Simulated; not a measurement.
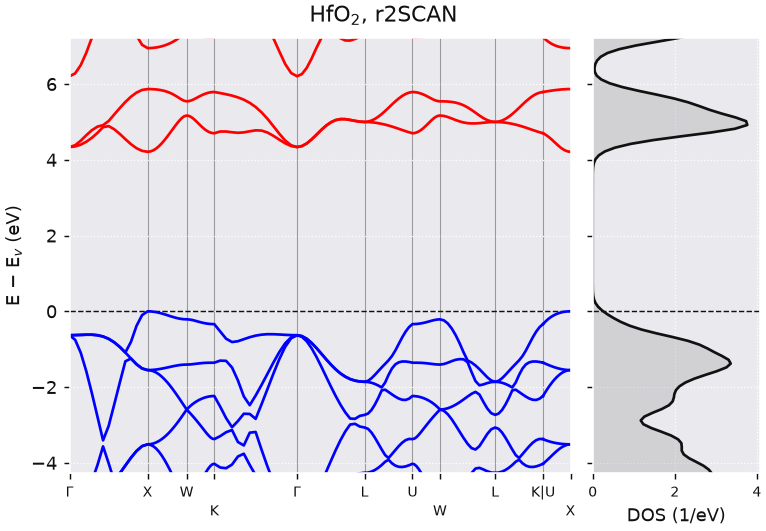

Band structure and density of states of fluorite-type HfO$_{2}$, space group Fm-3m, 3 atoms in the primitive cell (cubic a = 5.115 Å). r2SCAN, built-in PAW, no spin polarisation, no spin-orbit coupling, 9×9×9 k mesh, 500 eV cutoff. Energies are counted from the top of the valence band. The DOS curve is built from the levels of the k mesh with Gaussians 0.55 eV wide, which also blur the band edges; ripples of that width can come from the mesh.

The material is gapped. The gap along this path is 4.21 eV and direct: both edges lie at X. The top valence level at X is a single band, not degenerate (spin aside). The top valence band spans 1.9 eV and the lowest conduction band 1.0 eV. The direct gaps are 5.38 eV at W, 4.97 eV at Γ and 4.21 eV at X.

Spin-orbit coupling is left out, which matters for Hf. The PAW data sets were made with another functional. LDA, GGA and most meta-GGA functionals understate gaps. The cell is at −8 GPa in this functional. The usual form of HfO2 is monoclinic (baddeleyite).

The r2SCAN band structure behind this (3 atoms in its input) took 3.7 s (wall time) on 2 threads of AMD EPYC 7R43 (Zen 3), with a peak memory of 0.47 GiB. The command was `dft run input.yaml --threads 2 --pin off --max-ram 5632MiB --backend cpu --events-out ev --progress --plain --runs-dir out`. The host was shared, and the program was a development build.
